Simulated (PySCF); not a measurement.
Run report: MgO, charges calculation

- system: MgO (2 atoms in the cell)
- method: Kohn-Sham DFT of a periodic cell in Gaussian orbitals, r2SCANh, pob-tzvp-rev2 (all-electron), no spin polarisation (PySCF 2.14.0)

The structure derives from a Materials Project entry.

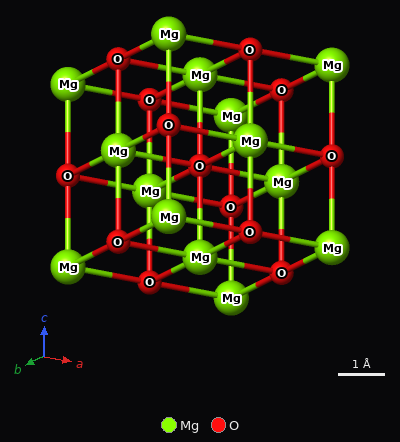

Figure 1. The input geometry (ball-and-stick view of the cell 4 times as large as that of the calculation, set on its symmetry axes, seen at an oblique angle). Near neighbours in the crystal (not all of them lie inside the picture): Mg has 6 O at 2.10 Å; O has 6 Mg at 2.10 Å.

Key numbers:

| quantity | value |
| --- | --- |
| outcome | converged |
| space group (tolerance 0.01 Å) | Fm-3m (225) |
| electrons in bands | 20 |
| free energy | −7495.1677 eV |
| total energy | −7495.1677 eV |
| Fermi energy | 7.390 eV |
| gap on the k-point mesh | 6.66 eV |
| hardware | 4 threads of Arm Neoverse V2, 24 GiB of memory available, shared host |
| wall time | 9.5 s (CPU time 30 s) |
| peak memory | 0.82 GiB |

Remarks:

Points of doubt noted for this run: coarse mesh. The k-point mesh may be coarse for a cell of this size, so the results may not be converged.

Input:
```python
import json
import numpy as np
from pyscf.pbc import gto, scf, dft, df

cell = gto.Cell()
cell.basis = 'pob-tzvp-rev2'
cell.fromfile('MgO.cif')
cell.exp_to_discard = 0.1
cell.precision = 1e-08
cell.max_memory = 5040  # MB
cell.verbose = 4
cell.build()

res = {}
kpts = cell.make_kpts([2, 2, 2])
mf = dft.KRKS(cell, kpts, xc='HYB_MGGA_XC_R2SCANH', exxdiv='ewald')
mf = mf.density_fit()
mf.with_df._cderi = 'cderi.h5'  # three-centre integrals saved by an earlier run on this cell, basis and mesh
mf.conv_tol = 1e-07
mf.max_cycle = 60

mf.kernel()
res.update(converged=bool(mf.converged), e_tot=mf.e_tot, nelec=cell.nelectron, nao=cell.nao, mesh=list(map(int, cell.mesh)), a=cell.lattice_vectors().tolist(), coords=cell.atom_coords().tolist(),
           mo_energy=[np.real(x).tolist() for x in mf.mo_energy], mo_occ=[np.real(x).tolist() for x in mf.mo_occ])
res.update(kpts=cell.get_scaled_kpts(kpts).tolist())
res['parts'] = {k: float(np.real(v)) for k, v in mf.scf_summary.items() if np.isscalar(v)}
json.dump(res, open('results.json', 'w'))
if not mf.converged:
    raise SystemExit('SCF not converged')

print('levels (eV)')
for i, kp in enumerate(res['kpts'][:40]):
    print('k %7.4f %7.4f %7.4f  ' % tuple(kp), ' '.join('%.3f' % (x * 27.211386) for x in res['mo_energy'][i][:15]))

# Mulliken populations
dm, s = np.asarray(mf.make_rdm1()), np.asarray(mf.get_ovlp())
sites = cell.aoslice_by_atom()[:, 2:]
tot = np.einsum('kij,kji->i', dm, s).real / len(kpts)
res['mulliken'] = [cell.atom_charge(i) - tot[a0:a1].sum() for i, (a0, a1) in enumerate(sites)]
print('Mulliken charges', np.round(res['mulliken'], 5))
res['meta_lowdin'] = mf.mulliken_meta()[1].tolist()
res['done'] = True
json.dump(res, open('results.json', 'w'))
```

File MgO.cif:
```
data_MgO
_cell_length_a 2.96560781
_cell_length_b 2.96560781
_cell_length_c 2.96560781
_cell_angle_alpha 60.00000000
_cell_angle_beta 60.00000000
_cell_angle_gamma 60.00000000
_space_group_name_H-M_alt 'P1'
_space_group_name_Hall 'P 1'
_space_group_IT_number 1
loop_
_space_group_symop_operation_xyz
'x,y,z'
loop_
_atom_site_label
_atom_site_type_symbol
_atom_site_symmetry_multiplicity
_atom_site_Wyckoff_symbol
_atom_site_fract_x
_atom_site_fract_y
_atom_site_fract_z
_atom_site_occupancy
Mg1 Mg 1 a 0.0000000000 0.0000000000 0.0000000000 1
O1 O 1 a 0.5000000000 0.5000000000 0.5000000000 1
```

Launch command:
```bash
OMP_NUM_THREADS=4 python -u run.py > log
```

What the program printed:
```
Discarded 0 diffused primitive functions, 0 contracted functions

******** <class 'pyscf.pbc.dft.krks.KRKS'> ********
method = KRKS
initial guess = minao
damping factor = 0
level_shift factor = 0
DIIS = <class 'pyscf.scf.diis.CDIIS'>
diis_start_cycle = 1
diis_space = 8
diis_damp = 0
SCF conv_tol = 1e-07
SCF conv_tol_grad = None
SCF max_cycles = 60
direct_scf = True
direct_scf_tol = 1e-13

******** PBC SCF flags ********
N kpts = 8
Exchange divergence treatment (exxdiv) = ewald
    madelung (= occupied orbital energy shift) = 0.2892468900084413
    Total energy shift due to Ewald probe charge = -1/2 * Nelec*madelung = -2.89246890008
DF object = <pyscf.pbc.df.df.GDF object>
XC functionals = HYB_MGGA_XC_R2SCANH
small_rho_cutoff = 0
radial grids:
    Treutler-Ahlrichs [JCP 102, 346 (1995); DOI:10.1063/1.469408] (M4) radial grids

becke partition: Becke, JCP 88, 2547 (1988); DOI:10.1063/1.454033
pruning grids: <function nwchem_prune>
grids dens level: 3
symmetrized grids: False
atomic radii adjust function: <function treutler_atomic_radii_adjust>
Set gradient conv threshold to 0.000316228

******** <class 'pyscf.pbc.df.rsdf_builder._RSNucBuilder'> ********
mesh = [11 11 11] (1331 PWs)
ke_cutoff = 15.712474366312904
omega = 0.49912281500776984
exclude_d_aux = False
exclude_dd_block = True
j2c_eig_always = False
has_long_range = True
tot grids = 32606
cell vol = 124.457982  sum(weights) = 124.430282
nelec by numeric integration = 19.999720361621122
init E= -277.228578602172
  HOMO = 0.170053149602  LUMO = 0.433193181104  gap/eV = 7.16040
nelec by numeric integration = 19.999899558703927
cycle= 1 E= -275.346601976215  delta_E= 1.88  |g|= 2.27  |ddm|= 51.6
  HOMO = 0.411719292122  LUMO = 0.566552614326  gap/eV = 4.21323
nelec by numeric integration = 19.99981802777961
cycle= 2 E= -275.277145737815  delta_E= 0.0695  |g|= 2.84  |ddm|= 2.95
  HOMO = 0.263331269335  LUMO = 0.512589579643  gap/eV = 6.78266
nelec by numeric integration = 19.999869743009434
cycle= 3 E= -275.441453491068  delta_E= -0.164  |g|= 0.239  |ddm|=  1.5
  HOMO = 0.272784052931  LUMO = 0.516679036266  gap/eV = 6.63672
nelec by numeric integration = 19.999865850860267
cycle= 4 E= -275.442322460572  delta_E= -0.000869  |g|= 0.0253  |ddm|= 0.199
  HOMO = 0.271678812769  LUMO = 0.516227768901  gap/eV = 6.65452
nelec by numeric integration = 19.999866052426402
cycle= 5 E= -275.442331624166  delta_E= -9.16e-06  |g|= 0.00141  |ddm|= 0.0219
  HOMO = 0.271573226518  LUMO = 0.516192378573  gap/eV = 6.65643
nelec by numeric integration = 19.999866074675836
cycle= 6 E= -275.442331664586  delta_E= -4.04e-08  |g|= 6.02e-05  |ddm|= 0.00118
  HOMO = 0.271581292362  LUMO = 0.516195725108  gap/eV = 6.65630
nelec by numeric integration = 19.999866072182222
Extra cycle  E= -275.442331664538  delta_E= 4.79e-11  |g|= 7.92e-05  |ddm|= 7.91e-05
converged SCF energy = -275.442331664538
levels (eV)
k  0.0000  0.0000  0.0000   -1258.070 -503.802 -69.369 -34.270 -34.270 -34.270 -11.311 7.390 7.390 7.390 14.046 25.306 25.306 25.310 31.813
k  0.0000  0.0000  0.5000   -1258.070 -503.801 -69.361 -34.356 -34.278 -34.278 -9.920 2.500 6.691 6.691 17.310 22.644 26.018 26.019 31.921
k  0.0000  0.5000 -0.0000   -1258.070 -503.801 -69.361 -34.356 -34.278 -34.278 -9.920 2.499 6.691 6.691 17.311 22.643 26.018 26.021 31.920
k  0.0000  0.5000  0.5000   -1258.070 -503.802 -69.357 -34.342 -34.298 -34.298 -9.680 3.027 5.917 5.917 18.722 19.419 23.215 29.157 29.157
k  0.5000  0.0000  0.0000   -1258.070 -503.801 -69.361 -34.356 -34.278 -34.278 -9.920 2.499 6.691 6.691 17.311 22.643 26.018 26.019 31.922
k  0.5000  0.0000  0.5000   -1258.070 -503.802 -69.357 -34.341 -34.298 -34.298 -9.680 3.027 5.917 5.918 18.719 19.417 23.216 29.157 29.160
k  0.5000  0.5000 -0.0000   -1258.070 -503.802 -69.357 -34.341 -34.298 -34.298 -9.680 3.027 5.917 5.918 18.719 19.417 23.216 29.157 29.160
k  0.5000  0.5000  0.5000   -1258.070 -503.801 -69.361 -34.356 -34.278 -34.278 -9.920 2.499 6.691 6.691 17.311 22.643 26.018 26.019 31.922
Mulliken charges [ 1.40763 -1.40763]
 ** Mulliken pop on meta-lowdin orthogonal AOs **
 ** Mulliken pop  **
pop of  0 Mg 1s           1.99998
pop of  0 Mg 2s           1.99977
pop of  0 Mg 3s           0.44105
pop of  0 Mg 4s           0.00037
pop of  0 Mg 5s           0.00010
pop of  0 Mg 2px          1.99992
pop of  0 Mg 2py          1.99992
pop of  0 Mg 2pz          1.99992
pop of  0 Mg 3px          0.01133
pop of  0 Mg 3py          0.01133
pop of  0 Mg 3pz          0.01134
pop of  0 Mg 4px          0.00252
pop of  0 Mg 4py          0.00252
pop of  0 Mg 4pz          0.00252
pop of  0 Mg 3dxy         0.00480
pop of  0 Mg 3dyz         0.00694
pop of  0 Mg 3dz^2        0.00266
pop of  0 Mg 3dxz         0.00694
pop of  0 Mg 3dx2-y2      0.00479
pop of  1 O 1s            1.99995
pop of  1 O 2s            1.85491
pop of  1 O 3s            0.00140
pop of  1 O 4s            0.00048
pop of  1 O 2px           1.85533
pop of  1 O 2py           1.85531
pop of  1 O 2pz           1.85537
pop of  1 O 3px           0.02006
pop of  1 O 3py           0.02006
pop of  1 O 3pz           0.02004
pop of  1 O 4px           0.00249
pop of  1 O 4py           0.00249
pop of  1 O 4pz           0.00249
pop of  1 O 3dxy          0.00019
pop of  1 O 3dyz          0.00012
pop of  1 O 3dz^2         0.00026
pop of  1 O 3dxz          0.00012
pop of  1 O 3dx2-y2       0.00019
 ** Mulliken atomic charges  **
charge of    0Mg =      1.49128
charge of    1O =     -1.49128
```
